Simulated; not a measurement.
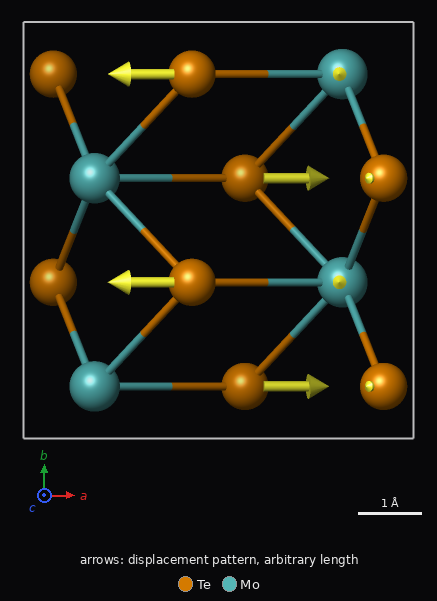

One vibrational mode of crystalline Te2Mo at the zone centre. The yellow arrows are the displacements of the atoms (eigenvector over the root of the mass), of arbitrary overall length and sign. A ball-and-stick model of the 1 × 2 repeat of the cell, outlined in the plane, without the vacuum, seen along the c axis.

The calculation used an electronic-structure code, DFT LDA, scalar-relativistic, plane waves, PAW. (plane-wave cutoff 420 eV; k-point mesh 6 × 10 × 1; occupations fermi dirac; smearing width 0.15 eV; no spin polarisation)

The frequencies depend somewhat on the k-mesh and the smearing.

### Describe the mode and give its frequency.

This is the A_g mode at 128 cm⁻¹, optical level 7 of 15, counted from below, Raman-active by symmetry. Atoms of one kind move against one another, with no net shift of any sublattice; it stretches the Mo–Te bonds (2.79 Å); the kinetic energy is shared as Te 98 %, Mo 2 %.

Limits of the set-up: without a dispersion correction the spacing of layers or molecules that only dispersion holds together is unreliable.

Run time: the LDA phonon run behind this took 6.3 min on 2 threads of virtual AMD Turin (Zen 5), with a peak memory of 3.8 GiB. Command: `dft run input.yaml --threads 2 --pin off --max-ram 6144MiB --backend cpu --events-out ev --progress --plain --runs-dir out`. The host was shared with other jobs. The program was a development build.
